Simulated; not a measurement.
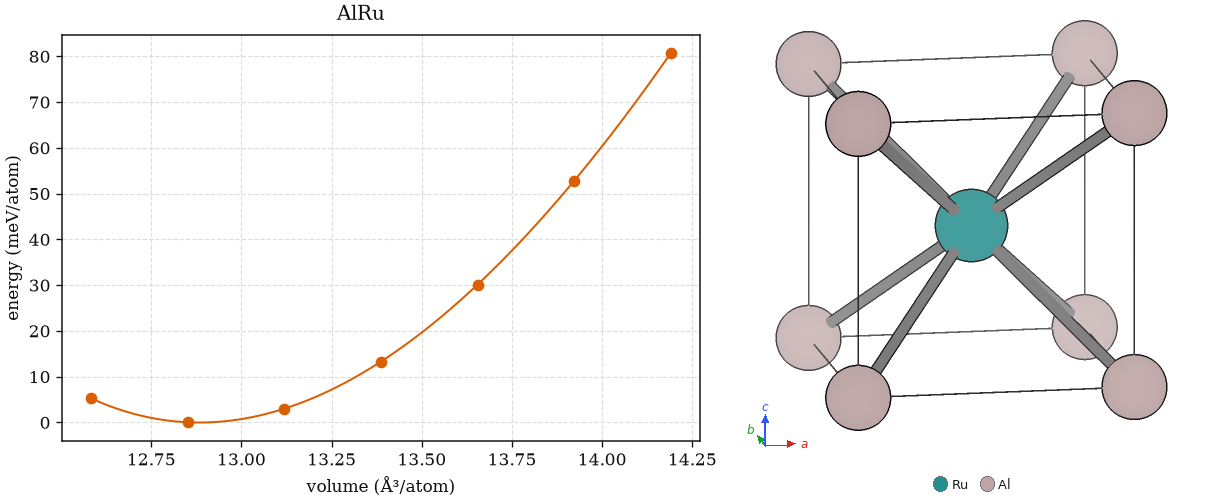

The plot gives the computed energy against volume for AlRu, space group Pm-3m (No. 221). The conventional cell is drawn beside the plot.

Cell as given: a = 2.992 Å, b = 2.992 Å, c = 2.992 Å, α = 90.00°, β = 90.00°, γ = 90.00°; 2 atoms.

Method: plane-wave DFT, no spin polarisation; energies at scaled volumes of the given cell, shape and fractions fixed, counted from the fit's minimum, third-order Birch-Murnaghan fit. Level: LDA.

- k mesh: 9×9×9
- occupations: Fermi–Dirac
- smearing width: 0.05 eV
- potentials: built-in PAW
- wave cutoff: 420 eV
- density cutoff: 1680 eV

This calculation gives: equilibrium volume 12.88 Å³/atom and bulk modulus 232 GPa.

Now the level changes from LDA to PBE. Predict the effect.

The equilibrium volume rises from 12.88 to 13.55 Å³/atom (+5.2 %) and the bulk modulus falls from 232 to 204 GPa (−12 %). As usual, the local density approximation binds more tightly than this gradient-corrected functional.

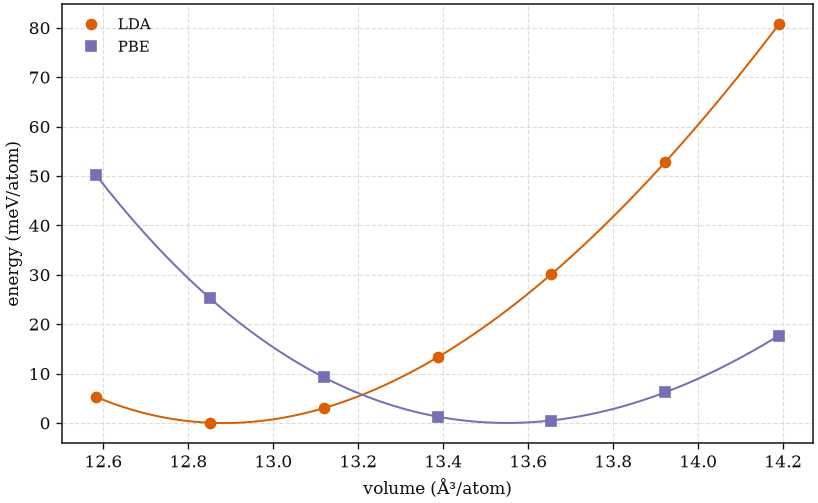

The two results together.

V0 and the bulk modulus come from third-order Birch–Murnaghan fits.

Wall times with 2 atoms in the input: PBE single point (7 runs), 0.54 to 0.78 s each; LDA single point (7 runs), 0.82 to 1 s each; PBE equation of state, 4.3 s; LDA equation of state, 6.4 s. They ran on 2 threads of Arm Neoverse V1 or Intel Xeon at 2.7 GHz. Each time covers all that its run computed. The hosts were shared, and the program was a development build.
